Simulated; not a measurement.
## Run report: LiTiTe$_{2}$, single-point calculation

LiTiTe$_{2}$ (P-3m1, 4 atoms in the cell), computed with DFT, PBE, plane waves, PAW, no spin polarisation.

The structure derives from a Materials Project entry. Figures and captions count atoms from 1; the log counts them from 0 in places.

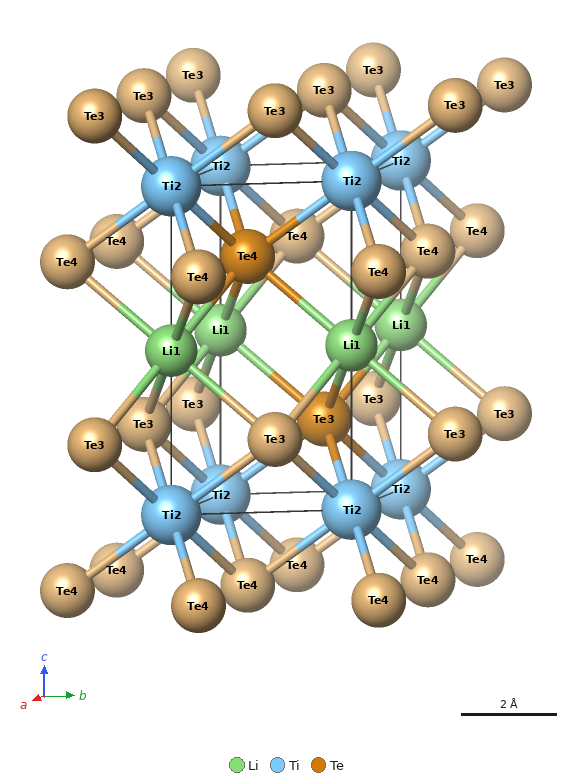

Figure 1. The input geometry (ball-and-stick view of the cell of the calculation, seen slightly off an axis; neighbours outside the cell are drawn fainter; atoms are numbered from 1 in the order of the input). An atom can appear more than once, as a periodic image. Near neighbours in the periodic cell (some may lie outside the picture): Li has 6 Te at 2.91 Å; Ti has 6 Te at 2.82 Å; Te has 3 Li at 2.91 Å and 3 Ti at 2.82 Å.

### The input
```yaml
crystal:
  lattice:
    - [3.9301561159, 0.0, 0.0]
    - [-1.9650780579, 3.4036150372, 0.0]
    - [0.0, 0.0, 6.9781867953]
  atoms:
    - { symbol: Li, position: [0.0, 0.0, 0.5] }
    - { symbol: Ti, position: [0.0, 0.0, 0.0] }
    - { symbol: Te, position: [0.3333333333, 0.6666666667, 0.2396738975] }
    - { symbol: Te, position: [0.6666666667, 0.3333333333, 0.7603261025] }
basis:
  ecutwfc: 420
  xc_grid: 1
kpoints:
  mp_grid: { grid: [12, 12, 8] }
hamiltonian:
  xc: pbe
scf:
  occupations: { method: tetrahedron_uncorrected }
output:
  forces: true
  eigenvalues: true
  stress: true
```

Launched with:
```bash
dft run input.yaml --threads 1 --pin off --max-ram 2560MiB --backend cpu --events-out ev --progress --plain --runs-dir out
```

### What the program printed
```
Engine: dft, aarch64-unknown-linux-gnu
Pseudopotentials: kind: paw
Pseudopotential: Li, paw, valence charge 3, recommended cutoff 420 eV (normal), Li.paw
Pseudopotential: Ti, paw, valence charge 12, recommended cutoff 420 eV (normal), Ti.paw
Pseudopotential: Te, paw, valence charge 16, recommended cutoff 420 eV (normal), Te.paw
Functional definition: PBE
  parameter kappa = 0.804
  parameter beta = 0.06672455060314922
  exchange = pbe_x(kappa = kappa, mu = beta*pi^2/3)
  correlation = pbe_c(beta = beta)
Crystal: 4 atoms, lattice volume = 93.345 Å³
Basis set: ecut = 420 eV, 1859 PW (Γ)
Bands: 29, of which v1, the nominal top of the filled ones, is band 24 counted from 1 (23 counted from 0)
Symmetry: 12 space group operations
Space group: P-3m1 (ITA 164), of the structure as read, at distance tolerance 4.5e-5 Å
k-points: 131 of 1152
Non-local potential: Li, projectors of the file, l = 0: 3, l = 1: 2, l = 2: 1
Non-local potential: Ti, projectors of the file, l = 0: 3, l = 1: 2, l = 2: 3, l = 3: 1
Non-local potential: Te, projectors of the file, l = 0: 2, l = 1: 2, l = 2: 2, l = 3: 2
PAW form: soft (Blöchl's): semilocal exchange-correlation on the pseudo side does not see the compensation charge
PAW one-centre angular grid: Li, 110 points (default); XC on 64 Gauss nodes
PAW one-centre angular grid: Ti, 590 points (default); XC on 64 Gauss nodes
PAW one-centre angular grid: Te, 590 points (default); XC on 64 Gauss nodes
Initial density: superposition of atomic densities (neutral atoms: chi_scale 0, normalization atom), corrected by the library's trained network
Initial wavefunctions: pseudopotential atomic-orbital guess
Functional: x = pbe(κ = 0.804, μ = 0.2195149727645171), c = pbe(β = 0.06672455060314922)
SCF iter   1: F=—  HF=-16667.546496 eV  |F-HF|=—  |Δ(HF+E_count)|=         —  Δρ=1.39e-3  dr2=9.48e-4  ethr=1.77e-3  ⟨swp⟩=6.6  Hψ=17247  notcnv=0
preconditioner: auto → Kerker (q_TF=auto, 2.433 Å⁻¹)  [metal: no gap  n_scr=22 (ndim 8)  ℏωp=15.8 eV  f_vac=0.000]
SCF iter   2: F=—  HF=-16667.546004 eV  |F-HF|=—  |Δ(HF+E_count)|=   4.92e-4  Δρ=7.71e-4  dr2=6.51e-4  ethr=2.02e-6  ⟨swp⟩=3.0  Hψ=8775  notcnv=0  defer=130
SCF iter   3: F=—  HF=-16667.546158 eV  |F-HF|=—  |Δ(HF+E_count)|=   1.54e-4  Δρ=4.60e-4  dr2=1.69e-4  ethr=1.39e-6  ⟨swp⟩=3.0  Hψ=7031  notcnv=0  defer=130
SCF iter   4: F=—  HF=-16667.546257 eV  |F-HF|=—  |Δ(HF+E_count)|=   9.83e-5  Δρ=2.85e-4  dr2=1.30e-4  ethr=3.59e-7  ⟨swp⟩=3.7  Hψ=7560  notcnv=0  defer=130
SCF iter   5: F=—  HF=-16667.546253 eV  |F-HF|=—  |Δ(HF+E_count)|=   3.33e-6  Δρ=8.76e-5  dr2=1.23e-5  ethr=2.76e-7  ⟨swp⟩=2.1  Hψ=4310  notcnv=0  defer=130
SCF iter   6: F=—  HF=-16667.546249 eV  |F-HF|=—  |Δ(HF+E_count)|=   3.81e-6  Δρ=2.24e-5  dr2=1.46e-6  ethr=2.61e-8  ⟨swp⟩=2.0  Hψ=7078  notcnv=0  defer=130
SCF iter   7: F=—  HF=-16667.546250 eV  |F-HF|=—  |Δ(HF+E_count)|=   1.26e-7  Δρ=1.25e-5  dr2=2.89e-7  ethr=3.10e-9  ⟨swp⟩=2.0  Hψ=5113  notcnv=0  defer=130
SCF iter   8: F=-16667.546249 eV  HF=-16667.546250 eV  |F-HF|=4.57e-9  |Δ(HF+E_count)|=   4.47e-8  Δρ=2.35e-6  dr2=8.47e-9  ethr=2.13e-10  ⟨swp⟩=6.2  Hψ=13508  notcnv=0
SCF 1 converged in 8 iterations: F = -16667.546249 eV  dr2 = 8.47e-9
  greatest PAW one-centre occupation: 1.000 electrons in one spin orbital (limit 2), on the Li atom at site 0 (counted from 0), in its partial waves of l = 0
SCF converged after 8 iterations
Free energy (F): -16667.546249 eV
Harris-Foulkes:  -16667.546250 eV  (|F-HF|=4.57e-9)
Internal energy: -16667.546249 eV  (E = F + TS)
E sigma→0 (E₀):  -16667.546249 eV
Entropy (-TS):   -0.000001 eV (-0.000 meV/atom)
Fermi energy:    9.772902 eV
--- Per-component energies (eV) ---
  E_band       = -774.898171
  E_kinetic    = 655.319009
  E_local      = -3807.392633  (includes V_loc(G=0)·N_el)
  E_nonlocal   = -643.847612
  E_hartree    = 2155.925144
  E_xc         = -357.478781
  E_vxc        = -345.147878  (∫ρ·V_xc dr)
  E_paw        = -10394.692259  (= ΣΔE_a)
  E_vpaw       = -945.677846  (= ΣTr[D̂ρ^β])
  E_aug_tail   = -0.000205  (compensation charges beyond the density's cutoff)
  E_ewald      = -4275.378911
  E_smearing   = -0.000001  (= −TS)
  E_closure    = -0.000000  (closes the sum)
  Σ components = -16667.546249   (vs F -16667.546249, Δ=0.00e0)
--- Forces (eV/Å), atoms counted from 1 ---
  atom   1  Li     0.00000000     0.00000000     0.00000000
  atom   2  Ti    -0.00000000    -0.00000000     0.00000000
  atom   3  Te    -0.00000000     0.00000000     0.00079456
  atom   4  Te     0.00000000     0.00000000    -0.00079456
  max |Σ_I F_I| component: 5.78e-19 eV/Å
--- Stress (GPa, compression-positive) ---
        0.025866       0.000000       0.000000
        0.000000       0.025866      -0.000000
        0.000000      -0.000000       0.021997
  P = ⅓ Tr σ = 0.0246 GPa (0.246 kbar)
--- Band table (eV; the first three rows and the last of 131) ---
  k-point 0: bands = ["-47.9837", "-37.1647", "-27.0967", "-27.0967", "-27.0919", "-27.0919", "-27.0836", "-27.0836", "-27.0819", "-27.0819", "-27.0732", "-27.0722", "-24.2703", "-24.2703", "-24.1590", "-2.8028", "-1.7149", "4.2362", "7.5043", "7.5043", "8.7535", "9.5982", "9.5982", "9.7681", "9.8165", "9.8165", "12.0593", "12.0593", "13.5329"]
  k-point 1: bands = ["-47.9837", "-37.1647", "-27.0968", "-27.0968", "-27.0919", "-27.0919", "-27.0836", "-27.0836", "-27.0819", "-27.0819", "-27.0732", "-27.0722", "-24.2703", "-24.2703", "-24.1590", "-2.7781", "-1.7584", "4.3534", "7.5084", "7.5084", "8.3919", "9.5839", "9.5839", "9.8152", "9.8152", "9.9305", "12.0807", "12.0807", "13.5044"]
  k-point 2: bands = ["-47.9837", "-37.1647", "-27.0970", "-27.0970", "-27.0917", "-27.0917", "-27.0835", "-27.0835", "-27.0819", "-27.0819", "-27.0730", "-27.0723", "-24.2703", "-24.2703", "-24.1590", "-2.7093", "-1.8713", "4.6834", "7.5184", "7.5184", "7.6893", "9.5516", "9.5516", "9.8098", "9.8098", "10.1184", "12.1341", "12.1341", "13.6334"]
  k-point 130: bands = ["-47.9821", "-37.1642", "-27.0960", "-27.0932", "-27.0932", "-27.0901", "-27.0824", "-27.0823", "-27.0823", "-27.0813", "-27.0692", "-27.0692", "-24.2916", "-24.2916", "-24.1456", "-1.1857", "-1.1857", "5.2581", "5.2848", "5.2848", "6.0644", "7.2985", "7.2985", "10.2443", "10.2483", "10.2483", "11.8350", "11.8350", "13.6371"]
```

### Results in brief

```json
{"quantity": "outcome", "value": "converged"}
{"quantity": "space group (tolerance 0.01 Å)", "value": "P-3m1 (164)"}
{"quantity": "electrons treated", "value": "47"}
{"quantity": "free energy", "value": "−16667.5462 eV"}
{"quantity": "Fermi energy", "value": "9.773 eV"}
{"quantity": "gap on the k-point mesh", "value": "none (metallic)"}
{"quantity": "pressure", "value": "0.02 GPa"}
{"quantity": "largest force (length of the vector)", "value": "0.001 eV/Å"}
{"quantity": "hardware", "value": "1 thread of Arm Neoverse V1, 24 GiB of memory available, shared host"}
{"quantity": "wall time", "value": "20 s"}
{"quantity": "peak memory", "value": "0.52 GiB"}
```

### Notes

Settings chosen away from the usual ones: scf.occupations.width removed; scf.occupations.method set to tetrahedron_uncorrected (from gaussian); basis.xc_grid set to 1. These settings are looser than, or depart from, a standard set-up, so the numbers are not reference values for this system.
